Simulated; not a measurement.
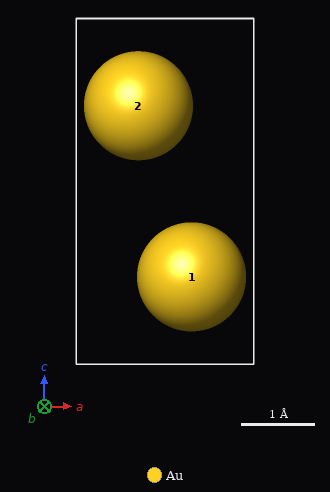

**Figure 1.** The starting structure (spheres-only view of the cell of the calculation, along the b axis; atoms are numbered from 1 in the order of the input).

**Geometry relaxation of Au (part 1 of 2)**

- system: Au (2 atoms in the cell)
- method: DFT PBEsol, scalar-relativistic, plane waves, PAW, no spin polarisation

The structure derives from a Materials Project entry. It belongs to a series of runs on one base structure; here: all atoms moved at random, sigma 0.1 A a component; relaxed back. Figures and captions count atoms from 1; the log counts them from 0 in places.

**Output**
```
Engine: dft, aarch64-unknown-linux-gnu
Pseudopotentials: kind: paw
Pseudopotential: Au, paw, valence charge 19, recommended cutoff 420 eV (normal), Au.paw
Functional definition: PBEsol
  exchange = pbesol_x
  correlation = pbesol_c
Crystal: 2 atoms, lattice volume = 34.075 Å³
Basis set: ecut = 420 eV, 677 PW (Γ), exchange–correlation on 40×40×72 points (8 copies of the dense FFT grid, shifted against one another)
Bands: 23, of which v1, the nominal top of the filled ones, is band 19 counted from 1 (18 counted from 0)
Symmetry: 2 space group operations
Space group: P-1 (ITA 2), of the structure as read, at distance tolerance 3.2e-5 Å
k-points: 788 of 1568
Non-local potential: Au, projectors of the file, l = 0: 3, l = 1: 2, l = 2: 2, l = 3: 1
PAW form: soft (Blöchl's): semilocal exchange-correlation on the pseudo side does not see the compensation charge
PAW frozen core: Au, regenerated for the run's functional, and the local potential with it (the file was generated under x = pbe(κ = 0.804, μ = 0.2195149727645171), c = pbe(β = 0.06672455060314922))
PAW one-centre angular grid: Au, 590 points (default); XC on 64 Gauss nodes
Initial density: superposition of atomic densities (neutral atoms: chi_scale 0, normalization atom), corrected by the library's trained network
Initial wavefunctions: pseudopotential atomic-orbital guess
Functional: x = pbesol(κ = 0.804, μ = 0.12345679012345678), c = pbesol(β = 0.046)
SCF iter   1: F=—  HF=-26014.180530 eV  |F-HF|=—  |Δ(HF+E_count)|=         —  Δρ=7.04e-3  dr2=1.53e-2  ethr=1.77e-3  ⟨swp⟩=4.3  Hψ=66317  notcnv=0
preconditioner: auto → Kerker (q_TF=auto, 2.778 Å⁻¹)  [metal: Δε(μ)=0.024 eV  Ē_g=10.992 eV  σ=0.150 eV  W_gap=0.09  n_scr=10 (ndim 8)  ℏωp=29.8 eV  f_vac=0.000  D(μ)=0.73/eV (n_scr^D=2)]
SCF iter   2: F=—  HF=-26014.177721 eV  |F-HF|=—  |Δ(HF+E_count)|=   2.81e-3  Δρ=3.10e-3  dr2=2.65e-3  ethr=4.02e-5  ⟨swp⟩=2.0  Hψ=33070  notcnv=0
SCF iter   3: F=—  HF=-26014.177005 eV  |F-HF|=—  |Δ(HF+E_count)|=   7.15e-4  Δρ=6.94e-4  dr2=8.04e-5  ethr=6.98e-6  ⟨swp⟩=2.0  Hψ=24475  notcnv=0
SCF iter   4: F=—  HF=-26014.177022 eV  |F-HF|=—  |Δ(HF+E_count)|=   1.69e-5  Δρ=1.15e-4  dr2=2.22e-6  ethr=2.12e-7  ⟨swp⟩=2.4  Hψ=29966  notcnv=0
SCF iter   5: F=—  HF=-26014.177023 eV  |F-HF|=—  |Δ(HF+E_count)|=   5.13e-7  Δρ=2.38e-5  dr2=2.08e-7  ethr=5.85e-9  ⟨swp⟩=2.7  Hψ=33880  notcnv=0
SCF iter   6: F=-26014.177023 eV  HF=-26014.177023 eV  |F-HF|=6.77e-10  |Δ(HF+E_count)|=   1.68e-8  Δρ=4.43e-6  dr2=6.12e-9  ethr=2.63e-10  ⟨swp⟩=7.7  Hψ=102912  notcnv=0
SCF 1 converged in 6 iterations: F = -26014.177023 eV  dr2 = 6.12e-9
  greatest PAW one-centre occupation: 1.001 electrons in one spin orbital (limit 2), on the Au atom at site 1 (counted from 0), in its partial waves of l = 0
relax step   1: F+E_penalty+E_count = -26014.17702278 eV  Δ(F+E_penalty+E_count) = +0.000e0 eV  max|allowed force component| = 1.887e-1 eV/Å  Δτ_max = 0.0000 Å  P = +0.077 GPa  Ω = 34.075 Å³  (6 SCF iters, dr2 threshold 1.00e-7 eV, accepted)
Crystal: 2 atoms, lattice volume = 34.035 Å³
Basis set: ecut = 420 eV, 669 PW (Γ), exchange–correlation on 40×40×72 points (8 copies of the dense FFT grid, shifted against one another)
Initial density: handed on by an earlier stage of this run
Initial wavefunctions: those handed on with the density
iter 1 solved again at ethr=6.71e-6 eV; its pass at ethr=3.10e-3 eV (dr2=2.55e-3 eV) is discarded
SCF iter   1: F=—  HF=-26014.174040 eV  |F-HF|=—  |Δ(HF+E_count)|=         —  Δρ=3.49e-3  dr2=2.43e-3  ethr=6.71e-6  ⟨swp⟩=2.0  Hψ=84599  notcnv=0
preconditioner: auto → Kerker (q_TF=auto, 2.779 Å⁻¹)  [metal: Δε(μ)=0.013 eV  Ē_g=11.031 eV  σ=0.150 eV  W_gap=0.05  n_scr=10 (ndim 8)  ℏωp=29.9 eV  f_vac=0.000  D(μ)=0.68/eV (n_scr^D=2)]
SCF iter   2: F=—  HF=-26014.173624 eV  |F-HF|=—  |Δ(HF+E_count)|=   4.16e-4  Δρ=1.96e-3  dr2=8.05e-4  ethr=6.39e-6  ⟨swp⟩=1.0  Hψ=18124  notcnv=0
SCF iter   3: F=—  HF=-26014.173416 eV  |F-HF|=—  |Δ(HF+E_count)|=   2.08e-4  Δρ=1.10e-4  dr2=2.47e-6  ethr=2.12e-6  ⟨swp⟩=2.0  Hψ=26226  notcnv=0
SCF iter   4: F=—  HF=-26014.173414 eV  |F-HF|=—  |Δ(HF+E_count)|=   2.66e-6  Δρ=2.56e-5  dr2=1.14e-7  ethr=5.26e-10  ⟨swp⟩=9.9  Hψ=129080  notcnv=0
SCF iter   5: F=-26014.173414 eV  HF=-26014.173414 eV  |F-HF|=5.47e-9  |Δ(HF+E_count)|=   7.92e-9  Δρ=5.36e-6  dr2=1.13e-8  ethr=2.99e-10  ⟨swp⟩=5.4  Hψ=108313  notcnv=0
SCF 2 converged in 5 iterations: F = -26014.173414 eV  dr2 = 1.13e-8
relax step   2: F+E_penalty+E_count = -26014.17341382 eV  Δ(F+E_penalty+E_count) = +3.609e-3 eV  max|allowed force component| = 3.377e-1 eV/Å  Δτ_max = 0.0381 Å  P = +0.357 GPa  Ω = 34.035 Å³  energy of the carried Pulay correction = +1.166e-5 eV  (5 SCF iters, dr2 threshold 2.00e-7 eV, rejected (line search))
Crystal: 2 atoms, lattice volume = 34.101 Å³
iter 1 solved again at ethr=1.65e-6 eV; its pass at ethr=3.10e-3 eV (dr2=6.27e-4 eV) is discarded
SCF iter   1: F=—  HF=-26014.180408 eV  |F-HF|=—  |Δ(HF+E_count)|=         —  Δρ=1.86e-3  dr2=6.31e-4  ethr=1.65e-6  ⟨swp⟩=2.2  Hψ=83777  notcnv=0
preconditioner: auto → Kerker (q_TF=auto, 2.778 Å⁻¹)  [metal: Δε(μ)=0.005 eV  Ē_g=11.013 eV  σ=0.150 eV  W_gap=0.02  n_scr=10 (ndim 8)  ℏωp=29.8 eV  f_vac=0.000  D(μ)=0.71/eV (n_scr^D=2)]
SCF iter   2: F=—  HF=-26014.180322 eV  |F-HF|=—  |Δ(HF+E_count)|=   8.56e-5  Δρ=1.03e-3  dr2=1.99e-4  ethr=1.65e-6  ⟨swp⟩=1.0  Hψ=18124  notcnv=0
SCF iter   3: F=—  HF=-26014.180282 eV  |F-HF|=—  |Δ(HF+E_count)|=   4.06e-5  Δρ=5.04e-5  dr2=9.83e-7  ethr=5.24e-7  ⟨swp⟩=2.0  Hψ=25764  notcnv=0
SCF iter   4: F=—  HF=-26014.180278 eV  |F-HF|=—  |Δ(HF+E_count)|=   3.97e-6  Δρ=1.48e-5  dr2=3.65e-8  ethr=2.59e-9  ⟨swp⟩=2.0  Hψ=27115  notcnv=0
SCF iter   5: F=—  HF=-26014.180278 eV  |F-HF|=—  |Δ(HF+E_count)|=  8.95e-10  Δρ=3.39e-6  dr2=4.75e-9  ethr=9.61e-11  ⟨swp⟩=2.4  Hψ=31939  notcnv=0
SCF iter   6: F=—  HF=-26014.180278 eV  |F-HF|=—  |Δ(HF+E_count)|=  4.51e-10  Δρ=1.27e-6  dr2=1.59e-9  ethr=1.25e-11  ⟨swp⟩=2.0  Hψ=28756  notcnv=0
SCF iter   7: F=—  HF=-26014.180278 eV  |F-HF|=—  |Δ(HF+E_count)|=  3.20e-10  Δρ=4.27e-7  dr2=1.39e-10  ethr=4.19e-12  ⟨swp⟩=2.2  Hψ=24324  notcnv=0
SCF iter   8: F=-26014.180278 eV  HF=-26014.180278 eV  |F-HF|=7.28e-12  |Δ(HF+E_count)|=  2.91e-11  Δρ=1.18e-7  dr2=4.57e-12  ethr=1.00e-12  ⟨swp⟩=5.7  Hψ=76733  notcnv=0
SCF 3 converged in 8 iterations: F = -26014.180278 eV  dr2 = 4.57e-12
relax step   3: F+E_penalty+E_count = -26014.18027774 eV  Δ(F+E_penalty+E_count) = -3.255e-3 eV  max|allowed force component| = 1.898e-2 eV/Å  Δτ_max = 0.0186 Å  P = -0.139 GPa  Ω = 34.101 Å³  energy of the carried Pulay correction = -7.509e-6 eV  (8 SCF iters, accepted)
Crystal: 2 atoms, lattice volume = 34.063 Å³
Basis set: ecut = 420 eV, 667 PW (Γ), exchange–correlation on 40×40×72 points (8 copies of the dense FFT grid, shifted against one another)
iter 1 solved again at ethr=2.69e-6 eV; its pass at ethr=3.10e-3 eV (dr2=1.02e-3 eV) is discarded
SCF iter   1: F=—  HF=-26014.181176 eV  |F-HF|=—  |Δ(HF+E_count)|=         —  Δρ=2.08e-3  dr2=1.02e-3  ethr=2.69e-6  ⟨swp⟩=2.9  Hψ=87184  notcnv=0
preconditioner: auto → Kerker (q_TF=auto, 2.778 Å⁻¹)  [metal: Δε(μ)=0.016 eV  Ē_g=11.024 eV  σ=0.150 eV  W_gap=0.06  n_scr=10 (ndim 8)  ℏωp=29.8 eV  f_vac=0.000  D(μ)=0.65/eV (n_scr^D=2)]
SCF iter   2: F=—  HF=-26014.180938 eV  |F-HF|=—  |Δ(HF+E_count)|=   2.38e-4  Δρ=1.20e-3  dr2=3.50e-4  ethr=2.67e-6  ⟨swp⟩=1.0  Hψ=18124  notcnv=0
SCF iter   3: F=—  HF=-26014.180807 eV  |F-HF|=—  |Δ(HF+E_count)|=   1.32e-4  Δρ=9.53e-5  dr2=2.06e-6  ethr=9.22e-7  ⟨swp⟩=2.0  Hψ=26668  notcnv=0
SCF iter   4: F=—  HF=-26014.180803 eV  |F-HF|=—  |Δ(HF+E_count)|=   4.13e-6  Δρ=2.48e-5  dr2=1.14e-7  ethr=4.29e-10  ⟨swp⟩=9.5  Hψ=126106  notcnv=0
SCF iter   5: F=-26014.180803 eV  HF=-26014.180803 eV  |F-HF|=2.15e-10  |Δ(HF+E_count)|=   1.72e-8  Δρ=3.99e-6  dr2=2.64e-9  ethr=3.00e-10  ⟨swp⟩=5.2  Hψ=107992  notcnv=0
SCF 4 converged in 5 iterations: F = -26014.180803 eV  dr2 = 2.64e-9
relax step   4: F+E_penalty+E_count = -26014.18080270 eV  Δ(F+E_penalty+E_count) = -5.250e-4 eV  max|allowed force component| = 1.010e-3 eV/Å  Δτ_max = 0.0191 Å  P = +0.033 GPa  Ω = 34.063 Å³  energy of the carried Pulay correction = +3.499e-6 eV  (5 SCF iters, dr2 threshold 1.63e-7 eV, accepted)
Basis set: ecut = 420 eV, 667 PW (Γ), exchange–correlation on 40×40×64 points (8 copies of the dense FFT grid, shifted against one another)
Initial wavefunctions: pseudopotential atomic-orbital guess (no wavefunctions were taken with the density)
iter 1 solved again at ethr=6.37e-10 eV; its pass at ethr=3.10e-3 eV (dr2=2.42e-7 eV) is discarded
SCF iter   1: F=—  HF=-26014.180825 eV  |F-HF|=—  |Δ(HF+E_count)|=         —  Δρ=7.03e-5  dr2=4.17e-8  ethr=6.37e-10  ⟨swp⟩=4.1  Hψ=131223  notcnv=0
preconditioner: auto → Kerker (q_TF=auto, 2.778 Å⁻¹)  [metal: Δε(μ)=0.018 eV  Ē_g=11.024 eV  σ=0.150 eV  W_gap=0.07  n_scr=10 (ndim 8)  ℏωp=29.8 eV  f_vac=0.000  D(μ)=0.65/eV (n_scr^D=2)]
SCF iter   2: F=—  HF=-26014.180800 eV  |F-HF|=—  |Δ(HF+E_count)|=   2.53e-5  Δρ=3.58e-5  dr2=1.10e-8  ethr=1.10e-10  ⟨swp⟩=1.0  Hψ=18124  notcnv=0
SCF iter   3: F=-26014.180800 eV  HF=-26014.180800 eV  |F-HF|=1.46e-11  |Δ(HF+E_count)|=   3.27e-7  Δρ=5.21e-7  dr2=6.71e-11  ethr=1.00e-12  ⟨swp⟩=5.7  Hψ=98461  notcnv=0
SCF 5 converged in 3 iterations: F = -26014.180800 eV  dr2 = 6.71e-11
relax step   5: F+E_penalty+E_count = -26014.18079994 eV  Δ(F+E_penalty+E_count) = +2.758e-6 eV  max|allowed force component| = 1.009e-3 eV/Å  Δτ_max = 0.0000 Å  P = +0.033 GPa  Ω = 34.063 Å³  stress off target by 9.88e-2 GPa  SCF on the basis re-selected at this cell (its energy is not comparable with the rows above)  (3 SCF iters)
```

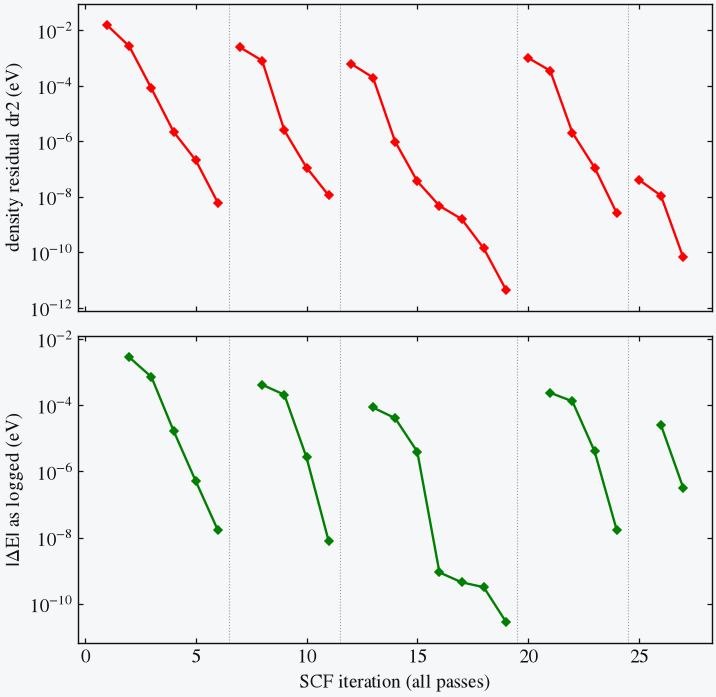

**Figure 2.** Convergence of the self-consistent field: density residual dr2 and size of the energy change against the SCF iteration. The dotted lines part the SCF passes of the relaxation: geometry steps, rejected trials and re-solves on a re-selected basis. The 5 passes take 3 to 8 iterations each, 27 in all.

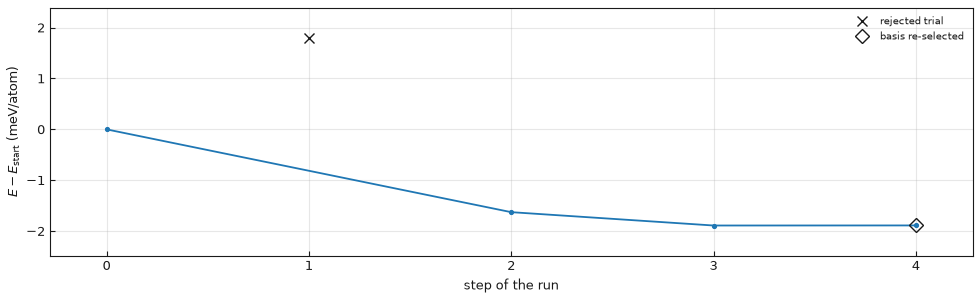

**Figure 3.** Progress of the relaxation, step by step (the first geometry is step 0 here and step 1 in the log).

Run time: the PBEsol cell relaxation behind this (2 atoms in its input) took 2.6 min on one thread of Arm Neoverse V2, with a peak memory of 0.73 GiB. Launch command: `dft run input.yaml --threads 1 --pin off --max-ram 2560MiB --backend cpu --events-out ev --progress --plain --runs-dir out`. The host was shared with other jobs. The program was a development build.
